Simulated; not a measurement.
**C: one change and its effect**

System: C (R-3m, 12 atoms in the cell).
Method of run A: DFT r2SCAN, scalar-relativistic, plane waves, PAW, no spin polarisation.

The structure derives from a Materials Project entry. Text and figures count atoms from 1; the logs count them from 0 in places.

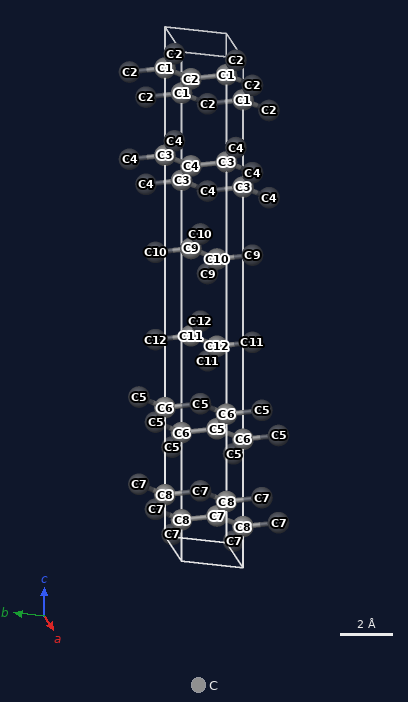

Fig. 1: The structure (ball-and-stick view of the cell of the calculation, seen at an oblique angle; neighbours outside the cell are drawn fainter; atoms are numbered from 1 in the order of the input). An atom can appear more than once, as a periodic image.

Input file, run A:
```yaml
crystal:
  lattice:
    - [2.4557290956, 0.0, 0.0]
    - [-1.2278645478, 2.1267237816, 0.0]
    - [0.0, 0.0, 21.5184416375]
  atoms:
    - { symbol: C, position: [0.0, 0.0, 0.9189791268] }
    - { symbol: C, position: [0.3333333333, 0.6666666667, 0.9189758239] }
    - { symbol: C, position: [0.0, 0.0, 0.7476908428] }
    - { symbol: C, position: [0.3333333333, 0.6666666667, 0.7476875399] }
    - { symbol: C, position: [0.6666666667, 0.3333333333, 0.2523124601] }
    - { symbol: C, position: [0.0, 0.0, 0.2523091572] }
    - { symbol: C, position: [0.6666666667, 0.3333333333, 0.0810241761] }
    - { symbol: C, position: [0.0, 0.0, 0.0810208732] }
    - { symbol: C, position: [0.3333333333, 0.6666666667, 0.5856457935] }
    - { symbol: C, position: [0.6666666667, 0.3333333333, 0.5856424905] }
    - { symbol: C, position: [0.3333333333, 0.6666666667, 0.4143575095] }
    - { symbol: C, position: [0.6666666667, 0.3333333333, 0.4143542065] }
basis:
  ecutwfc: 500
kpoints:
  mp_grid: { grid: [18, 18, 2] }
  band_path: { path: [VBM, CBM], npoints: 2 }
hamiltonian:
  xc: r2scan
scf:
  occupations: { method: gaussian, width: 0.01 }
output:
  forces: true
  stress: true
  eigenvalues: true
checkpoint:
  read: start.run
  write: ck
  compress: false
  write_wavefunctions: false
  write_every: 100000
```

Command:
```bash
dft run input.yaml --threads 1 --pin off --max-ram 2560MiB --backend cpu --events-out ev --progress --plain --runs-dir out
```

Hardware: 1 thread of Intel Xeon @ 2.50GHz (Skylake/Cascade Lake), 189 GiB of memory available, shared host.

Output, shortened to warnings, some set-up lines, iterations and results (run A):
```
WARN: the band path's VBM lies 0.023 eV over its CBM: any gap on the run's own k-points comes from their sampling
Basis set: ecut = 500 eV, 2893 PW (Γ), exchange–correlation on 72×72×640 points (64 copies of the dense FFT grid, shifted against one another)
Symmetry: 36 space group operations
k-points: 74 of 648
Initial density: read from a saved state, or passed on in memory by an earlier SCF of this step, an earlier step, the calling program or the single point that the run made first
[...]
SCF iter   1: F=—  HF=-3019.985144 eV  |F-HF|=—  |Δ(HF+E_count)|=         —  Δρ=2.17e-6  dr2=9.44e-9  dr2_τ=5.88e-10  ethr=3.92e-8  ⟨swp⟩=6.7  Hψ=24785  notcnv=0  defer=6
SCF iter   2: F=-3019.985143 eV  HF=-3019.985143 eV  |F-HF|=1.55e-9  |Δ(HF+E_count)|=   5.46e-7  Δρ=1.10e-6  dr2=2.45e-9  dr2_τ=1.17e-10  ethr=1.97e-11  ⟨swp⟩=12.6  Hψ=12292  …
SCF 1 converged in 2 iterations: F = -3019.985143 eV  dr2 = 2.45e-9
NSCF: frozen V_eff on 34 k-points
NSCF: frozen V_eff on 34 k-points
NSCF: frozen V_eff on 34 k-points
NSCF: frozen V_eff on 18 k-points
NSCF: frozen V_eff on 4 k-points
NSCF: frozen V_eff on 4 k-points
NSCF: frozen V_eff on 13 k-points
NSCF: frozen V_eff on 15 k-points
NSCF: frozen V_eff on 11 k-points
NSCF: frozen V_eff on 11 k-points
NSCF: frozen V_eff on 12 k-points
NSCF: frozen V_eff on 24 k-points
NSCF: frozen V_eff on 16 k-points
NSCF: frozen V_eff on 3 k-points
NSCF: frozen V_eff on 20 k-points
NSCF: frozen V_eff on 12 k-points
NSCF: frozen V_eff on 11 k-points
NSCF: frozen V_eff on 11 k-points
NSCF: frozen V_eff on 13 k-points
NSCF: frozen V_eff on 11 k-points
NSCF: frozen V_eff on 12 k-points
NSCF: frozen V_eff on 11 k-points
NSCF: frozen V_eff on 13 k-points
NSCF: frozen V_eff on 26 k-points
NSCF: frozen V_eff on 16 k-points
NSCF: frozen V_eff on 13 k-points
NSCF: frozen V_eff on 11 k-points
NSCF: frozen V_eff on 13 k-points
NSCF: frozen V_eff on 10 k-points
NSCF: frozen V_eff on 13 k-points
NSCF: frozen V_eff on 11 k-points
NSCF: frozen V_eff on 13 k-points
NSCF: frozen V_eff on 11 k-points
NSCF: frozen V_eff on 13 k-points
NSCF: frozen V_eff on 11 k-points
NSCF: frozen V_eff on 13 k-points
NSCF: frozen V_eff on 10 k-points
NSCF: frozen V_eff on 13 k-points
NSCF: frozen V_eff on 11 k-points
NSCF: frozen V_eff on 13 k-points
NSCF: frozen V_eff on 11 k-points
NSCF: frozen V_eff on 13 k-points
NSCF: frozen V_eff on 13 k-points
NSCF: frozen V_eff on 13 k-points
NSCF: frozen V_eff on 12 k-points
NSCF: frozen V_eff on 13 k-points
NSCF: frozen V_eff on 13 k-points
NSCF: frozen V_eff on 20 k-points
NSCF: frozen V_eff on 27 k-points
NSCF: frozen V_eff on 13 k-points
NSCF: frozen V_eff on 27 k-points
NSCF: frozen V_eff on 27 k-points
NSCF: frozen V_eff on 13 k-points
NSCF: frozen V_eff on 34 k-points
NSCF: frozen V_eff on 13 k-points
NSCF: frozen V_eff on 27 k-points
NSCF: frozen V_eff on 27 k-points
NSCF: frozen V_eff on 7 k-points
NSCF: frozen V_eff on 7 k-points
NSCF: frozen V_eff on 14 k-points
NSCF: frozen V_eff on 7 k-points
NSCF: frozen V_eff on 7 k-points
NSCF: frozen V_eff on 7 k-points
NSCF: frozen V_eff on 7 k-points
NSCF: frozen V_eff on 7 k-points
NSCF: frozen V_eff on 27 k-points
NSCF: frozen V_eff on 10 k-points
NSCF: frozen V_eff on 7 k-points
NSCF: frozen V_eff on 5 k-points
NSCF: frozen V_eff on 7 k-points
NSCF: frozen V_eff on 5 k-points
NSCF: frozen V_eff on 7 k-points
NSCF: frozen V_eff on 5 k-points
NSCF: frozen V_eff on 7 k-points
NSCF: frozen V_eff on 20 k-points
NSCF: frozen V_eff on 6 k-points
NSCF: frozen V_eff on 20 k-points
NSCF: frozen V_eff on 20 k-points
NSCF: frozen V_eff on 10 k-points
NSCF: frozen V_eff on 7 k-points
NSCF: frozen V_eff on 6 k-points
NSCF: frozen V_eff on 7 k-points
[...]
```

Run B used a changed input.

The two runs side by side:

```tsv
quantity	run A	run B
outcome	converged	converged
free energy per atom (eV)	−251.6654	−251.6655
gap on the mesh (eV)	0.20	0.19
pressure (GPa)	0.09	0.03
volume per atom (Å³)	9.37	9.46
largest force (eV/Å)	0.001	0.000
irreducible k-points	74	74
plane waves at Γ	2893	2917
wall time (shared host)	6.6 min	5.7 min
```

What was changed in the input?

The change (lines with − go, lines with + come):
```diff
-    - [0.0, 0.0, 21.5184416375]
+    - [0.0, 0.0, 21.7357996338]
```

With the same functional and potentials, run B lies 0.08 meV per atom lower. The volume per atom goes from 9.37 to 9.46 Å³. The plane waves at Γ go from 2893 to 2917.

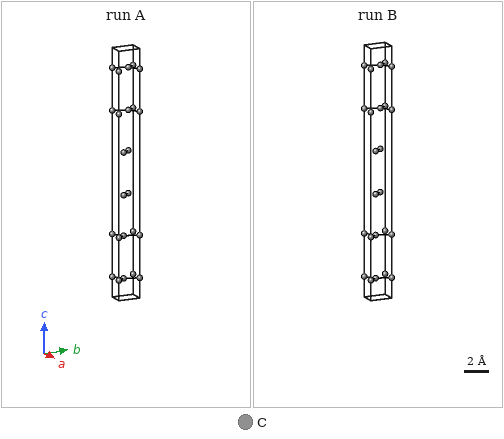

Fig. 2: The two input geometries at one scale (ball-and-stick view of the cell of the calculation, seen slightly off an axis). No atom moves by more than 0.005 Å relative to the cell. The volume changes by +1.0 %, with a = b stay at 2.456 Å, c 21.518 → 21.736 Å (+1.0 %).

Output, shortened to warnings, some set-up lines, iterations and results (run B):
```
Basis set: ecut = 500 eV, 2917 PW (Γ), exchange–correlation on 72×72×640 points (64 copies of the dense FFT grid, shifted against one another)
Symmetry: 36 space group operations
k-points: 74 of 648
Initial density: read from a saved state, or passed on in memory by an earlier SCF of this step, an earlier step, the calling program or the single point that the run made first
[...]
SCF iter   1: F=—  HF=-3019.986073 eV  |F-HF|=—  |Δ(HF+E_count)|=         —  Δρ=1.24e-5  dr2=7.00e-8  dr2_τ=6.32e-9  ethr=3.87e-8  ⟨swp⟩=6.9  Hψ=25450  notcnv=0  defer=10
SCF iter   2: F=-3019.986073 eV  HF=-3019.986073 eV  |F-HF|=3.78e-9  |Δ(HF+E_count)|=   1.48e-7  Δρ=5.64e-6  dr2=1.15e-8  dr2_τ=1.30e-9  ethr=1.46e-10  ⟨swp⟩=15.4  Hψ=13211  …
SCF 1 converged in 2 iterations: F = -3019.986073 eV  dr2 = 1.15e-8
NSCF: frozen V_eff on 34 k-points
NSCF: frozen V_eff on 34 k-points
NSCF: frozen V_eff on 34 k-points
NSCF: frozen V_eff on 18 k-points
NSCF: frozen V_eff on 4 k-points
NSCF: frozen V_eff on 4 k-points
NSCF: frozen V_eff on 13 k-points
NSCF: frozen V_eff on 15 k-points
NSCF: frozen V_eff on 11 k-points
NSCF: frozen V_eff on 10 k-points
NSCF: frozen V_eff on 12 k-points
NSCF: frozen V_eff on 10 k-points
NSCF: frozen V_eff on 26 k-points
NSCF: frozen V_eff on 11 k-points
NSCF: frozen V_eff on 10 k-points
NSCF: frozen V_eff on 4 k-points
NSCF: frozen V_eff on 1 k-points
NSCF: frozen V_eff on 1 k-points
NSCF: frozen V_eff on 7 k-points
NSCF: frozen V_eff on 5 k-points
NSCF: frozen V_eff on 7 k-points
NSCF: frozen V_eff on 6 k-points
NSCF: frozen V_eff on 26 k-points
NSCF: frozen V_eff on 16 k-points
NSCF: frozen V_eff on 13 k-points
NSCF: frozen V_eff on 11 k-points
NSCF: frozen V_eff on 13 k-points
NSCF: frozen V_eff on 10 k-points
NSCF: frozen V_eff on 13 k-points
NSCF: frozen V_eff on 11 k-points
NSCF: frozen V_eff on 13 k-points
NSCF: frozen V_eff on 11 k-points
NSCF: frozen V_eff on 13 k-points
NSCF: frozen V_eff on 26 k-points
NSCF: frozen V_eff on 26 k-points
NSCF: frozen V_eff on 11 k-points
NSCF: frozen V_eff on 26 k-points
NSCF: frozen V_eff on 26 k-points
NSCF: frozen V_eff on 16 k-points
NSCF: frozen V_eff on 20 k-points
NSCF: frozen V_eff on 12 k-points
NSCF: frozen V_eff on 13 k-points
NSCF: frozen V_eff on 13 k-points
NSCF: frozen V_eff on 12 k-points
NSCF: frozen V_eff on 13 k-points
NSCF: frozen V_eff on 13 k-points
NSCF: frozen V_eff on 13 k-points
NSCF: frozen V_eff on 13 k-points
NSCF: frozen V_eff on 12 k-points
NSCF: frozen V_eff on 27 k-points
NSCF: frozen V_eff on 27 k-points
NSCF: frozen V_eff on 13 k-points
NSCF: frozen V_eff on 27 k-points
NSCF: frozen V_eff on 13 k-points
NSCF: frozen V_eff on 27 k-points
NSCF: frozen V_eff on 17 k-points
NSCF: frozen V_eff on 19 k-points
NSCF: frozen V_eff on 16 k-points
NSCF: frozen V_eff on 27 k-points
NSCF: frozen V_eff on 13 k-points
NSCF: frozen V_eff on 27 k-points
NSCF: frozen V_eff on 13 k-points
NSCF: frozen V_eff on 7 k-points
NSCF: frozen V_eff on 7 k-points
NSCF: frozen V_eff on 6 k-points
NSCF: frozen V_eff on 7 k-points
NSCF: frozen V_eff on 7 k-points
NSCF: frozen V_eff on 7 k-points
NSCF: frozen V_eff on 7 k-points
NSCF: frozen V_eff on 7 k-points
NSCF: frozen V_eff on 7 k-points
NSCF: frozen V_eff on 20 k-points
NSCF: frozen V_eff on 20 k-points
NSCF: frozen V_eff on 6 k-points
WARN: the band path's VBM lies 0.023 eV over its CBM: any gap on the run's own k-points comes from their sampling
NSCF: frozen V_eff on 3 k-points
SCF converged after 2 iterations
Free energy (F): -3019.986073 eV
Harris-Foulkes:  -3019.986073 eV  (|F-HF|=3.78e-9)
[...]
```
